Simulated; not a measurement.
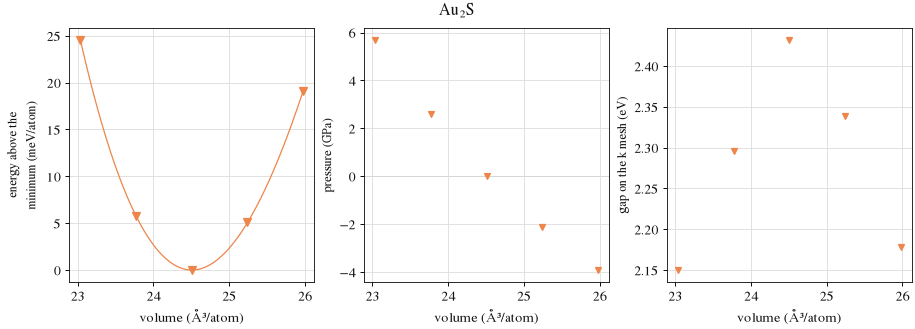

The picture above shows the energy above the minimum, pressure and gap on the k mesh against volume for Au₂S, space group Pn-3m (No. 224).

Structure:
```
CELL_PARAMETERS angstrom
5.27819 0.00000 0.00000
0.00000 5.27819 0.00000
0.00000 0.00000 5.27819
ATOMIC_POSITIONS crystal
S 0.00000 0.00000 0.00000
S 0.50000 0.50000 0.50000
Au 0.25000 0.25000 0.25000
Au 0.25000 0.75000 0.75000
Au 0.75000 0.75000 0.25000
Au 0.75000 0.25000 0.75000
```

Calculation: third-order Birch-Murnaghan fit to density functional energies at scaled volumes of the given relaxed cell, shape and atoms relaxed at each volume (as far as symmetry leaves them free); energies count from the fitted minimum; plane waves with PAW datasets, Γ-centred k mesh. Level: r2SCAN, no spin polarisation.

wave cutoff 500 eV; k mesh 6×6×6; occupations Gaussian; smearing width 0.02 eV.

Tabulate the plotted points.

```json
{"volume (Å³/atom)": "23.037", "energy above the minimum (meV/atom)": "24.5", "pressure (GPa)": "5.69", "gap on the k mesh (eV)": "2.150"}
{"volume (Å³/atom)": "23.773", "energy above the minimum (meV/atom)": "5.8", "pressure (GPa)": "2.59", "gap on the k mesh (eV)": "2.296"}
{"volume (Å³/atom)": "24.508", "energy above the minimum (meV/atom)": "0.0", "pressure (GPa)": "0.00", "gap on the k mesh (eV)": "2.432"}
{"volume (Å³/atom)": "25.243", "energy above the minimum (meV/atom)": "5.1", "pressure (GPa)": "-2.14", "gap on the k mesh (eV)": "2.339"}
{"volume (Å³/atom)": "25.978", "energy above the minimum (meV/atom)": "19.1", "pressure (GPa)": "-3.92", "gap on the k mesh (eV)": "2.178"}
```

Wall time of the runs with 6 atoms in the input, where recorded: r2SCAN single point (4 runs), 16 s each on one thread (processor not recorded); r2SCAN cell relaxation, 64 s on one thread of Intel Xeon at 2.7 GHz. Launch command of the longest: `dft run input.yaml --threads 1 --pin off --max-ram 2560MiB --backend cpu --events-out ev --progress --plain --runs-dir out`. The times give a sense of scale, and aren't a controlled comparison. Some hosts were shared, and the program was a development build.
